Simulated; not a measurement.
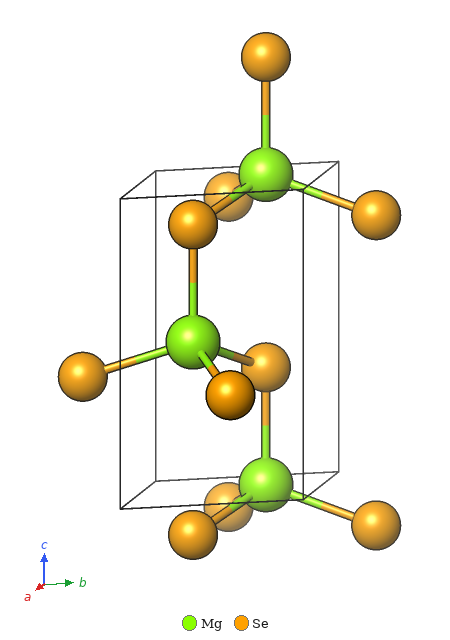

Drawn in the ball-and-stick manner and seen slightly off an axis. The parallelepiped is the conventional unit cell. A few atoms beyond the faces are included.

Lattice: a = 4.12 Å, b = 4.12 Å, c = 6.65 Å, α = 90.00°, β = 90.00°, γ = 120.00°.

The composition is MgSe.

Name the space group.

Answer. P6_3mc (No. 186), with Mg on 2b and Se on 2b.

Name the structure type.

Answer. Wurtzite.

Describe the environment of the Mg atoms.

Answer. Each Mg has four Se in a tetrahedral arrangement at about 2.5 Å.

Describe the bonded network.

Answer. The bonds build a three-dimensional framework.

Origin of the cell: a structure listed in the Materials Project. The cell was then strained or its atoms displaced on purpose. It was run through an electronic-structure code as a DFT input.

Cost: the LDA single point behind this (4 atoms in its input) took 5.5 s on one thread (processor not recorded). The program was a development build.
